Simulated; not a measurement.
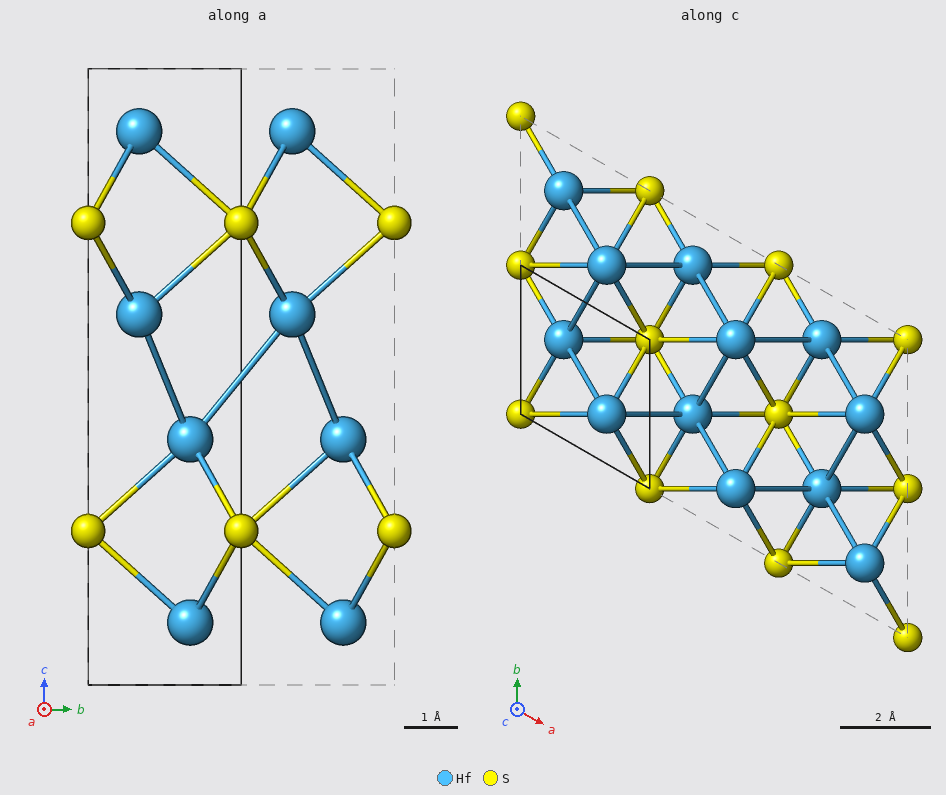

The image is a ball-and-stick drawing of a crystal, viewed along the a axis and along the c axis. The solid box is one conventional unit cell, and 3×2×1 cells are shown.

Hf$_{2}$S, space group P6_3/mmc (No. 194), a = 3.35 Å, b = 3.35 Å, c = 11.66 Å, α = 90.00°, β = 90.00°, γ = 120.00°.

The numbers come from an electronic-structure code, DFT PBEsol, scalar-relativistic, plane waves, PAW, using E_cut = 420 eV, a 12×12×4 grid in reciprocal space, Gaussian smearing of 0.1 eV, no spin polarisation.

Classify it as metallic or gapped, with the value.

Answer. No gap: in this calculation bands cross the Fermi level.

What is the computed pressure?

Answer. The computed pressure is 0.0 GPa, close to zero.

The cell started as a structure listed in the Materials Project. Earlier steps of the study, as a rule a relaxation of our own, may have changed the cell and positions, so they can lie some per cent off the listed ones. A calculation with the program used it as input.

Timing: a run of the PBEsol single point behind this (6 atoms in its input) took 18 s on one thread of Intel Xeon Platinum 8375C (Ice Lake), with a peak memory of 0.64 GiB. The host was shared, and the program was a development build.
